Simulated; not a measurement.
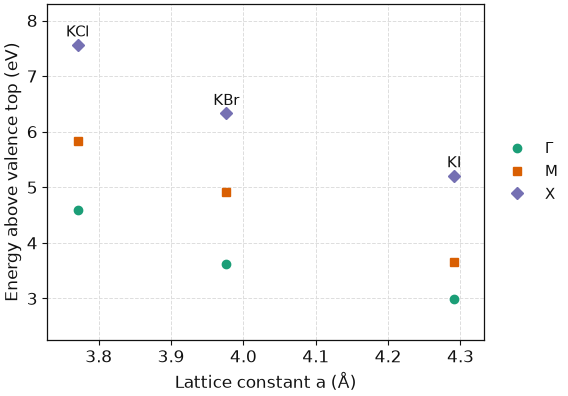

Lowest conduction level at each named k point, counted from the valence-band top at M, for three CsCl-type crystals against the lattice constant, each in a cell relaxed with r2SCAN. All by the program with LDA, without spin-orbit coupling, no moments; potentials: built-in PAW set.

> How does the value at Γ change from Cl to I?

KCl 4.59, KBr 3.62 and KI 2.99 eV: it falls at each step to the heavier element.

> With the valence top at M, which of these have their lowest conduction level there too?

Not one of them; KCl has it at Γ, KBr has it at Γ and KI has it at Γ.

```csv
compound,a (Å),k mesh,Γ (eV),M (eV),X (eV)
KCl,3.771,8×8×8,4.59,5.84,7.56
KBr,3.976,6×6×6,3.62,4.91,6.33
KI,4.291,6×6×6,2.99,3.66,5.21
```

The PAW data sets were made with another functional. LDA, GGA and most meta-GGA functionals understate gaps. Spin-orbit coupling is left out, which matters for I and Br. The usual form of KCl is rocksalt. The usual form of KBr is rocksalt. The usual form of KI is rocksalt.

Timing: 3 timed runs behind this (LDA single point; inputs of 2 atoms) needed 0.91 to 6.3 s of wall time each, on 2 threads (processor not recorded). Launch command: `dft run input.yaml --threads 2 --pin off --max-ram 2211MiB --backend cpu --events-out ev --progress --plain --runs-dir out`. The program was a development build.
